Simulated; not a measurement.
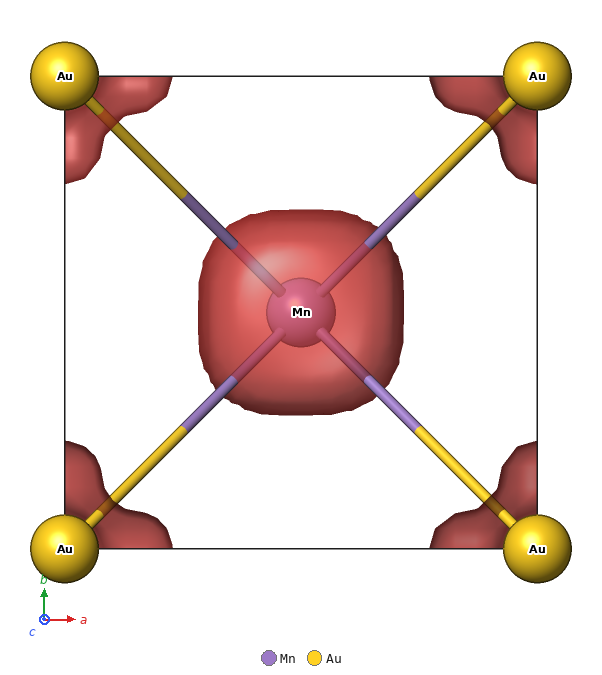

Figure. MnAu. Density of the Kohn–Sham states from −0.25 to +0.25 eV about the Fermi level (the states at the Fermi level), scaled to one electron a cell: red surface at 0.06 1/Å³, in the conventional cell seen along the c axis.

Space group Pm-3m; spin-polarised. Net moment 4.2 μB in the 2-atom cell of the calculation; other magnetic orders weren't tried. Spin-orbit coupling, left out here, splits and shifts the levels of such heavy elements, by tenths of an eV up to several eV. The cell comes from a database of computed structures, not from a measurement.

These are results of DFT PBE, scalar-relativistic, plane waves, PAW, not measurements.

Core electrons are frozen (PAW), so the fields are smoothed inside the atomic spheres.

```xyz
2
Lattice="3.2078 0.0000 0.0000 0.0000 3.2078 0.0000 0.0000 0.0000 3.2078" Properties=species:S:1:pos:R:3 pbc="T T T"
Mn    1.6039    1.6039    1.6039
Au    0.0000    0.0000    0.0000
```

Question: What is the character of these states?

Answer: Projected on a minimal set of atomic orbitals (Löwdin), they are Mn 3d (70 %), Mn 4s (10 %) and Au 5d (10 %).
In space (atomic cells sized by Bader volumes) the density divides as Mn about 60 % and Au about 40 %. The two measures disagree here: the projection uses a minimal set of atomic orbitals, while the spatial cells share out diffuse density by volume.
Its net spin polarisation is −35 % (up less down).

Time and hardware: of two timed runs behind this (inputs of 2 atoms), the shorter needed 4.9 s of wall time and the longer 15 s, on 2 threads of Arm Neoverse N1. Launch command: `dft run input.yaml --threads 2 --pin off --max-ram 4096MiB --backend cpu --events-out ev --progress --plain --runs-dir out`. The hosts were shared, and the program was a development build.
